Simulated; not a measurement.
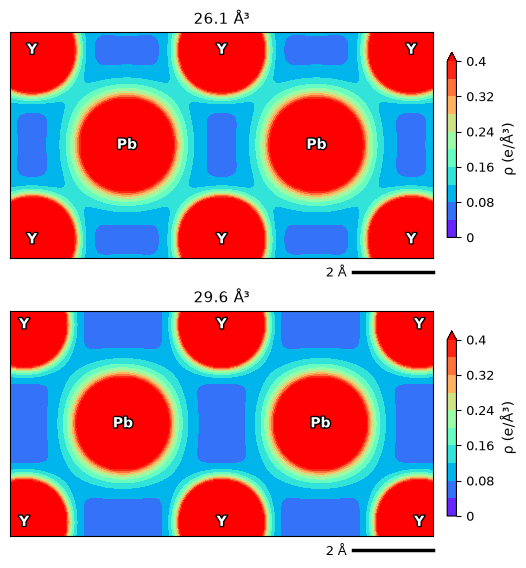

YPb₃. The valence pseudo-density of cells scaled evenly to different volumes (given per atom above each panel), on the (010) plane of each (indices in the axes of the cell below), at one length scale and on one colour scale.

Computed without spin polarisation.

Level of theory: DFT r2SCAN, scalar-relativistic, plane waves, PAW.

Core electrons are frozen (PAW), and the valence fields are smoothed inside the atomic spheres.

The largest cell:

```
Y Pb
1.0
     4.90921    0.00000    0.00000
     0.00000    4.90921    0.00000
     0.00000    0.00000    4.90921
Y Pb
1 3
Direct
  0.00000 0.00000 0.00000
  0.00000 0.50000 0.50000
  0.50000 0.00000 0.50000
  0.50000 0.50000 0.00000
```

| volume (Å³/atom) | Y–Pb contact in the plane (Å) | ρ at its midpoint (e/Å³) | pressure (GPa) | 
| --- | --- | --- | --- |
| 26.13 | 3.331 | 0.146 | 6.4 | 
| 28.72 | 3.437 | ? | ? | 
| 29.58 | 3.471 | 0.121 | −1.5 | 

Estimate the missing row, and compare with the calculation.

Answer. Over the known rows ln ρ falls by 1.34 per Å of Y–Pb distance (the line through the two), which gives 0.127 e/Å³ at 3.437 Å; the calculation gives 0.126 e/Å³. For the pressure, a straight line in volume between the neighbouring rows gives 0.5 GPa; the calculation gives 0.0, lower because pressure rises ever faster on compression.

Wall time of the runs with 4 atoms in the input: r2SCAN single point (2 runs), 43 s each; r2SCAN cell relaxation, 2.3 min. They ran on one thread of Arm Neoverse V1. Launch command: `dft run input.yaml --threads 1 --pin off --max-ram 2560MiB --backend cpu --events-out ev --progress --plain --runs-dir out`. The times give a sense of scale, and aren't a controlled comparison. The hosts were shared with other jobs. The program was a development build.
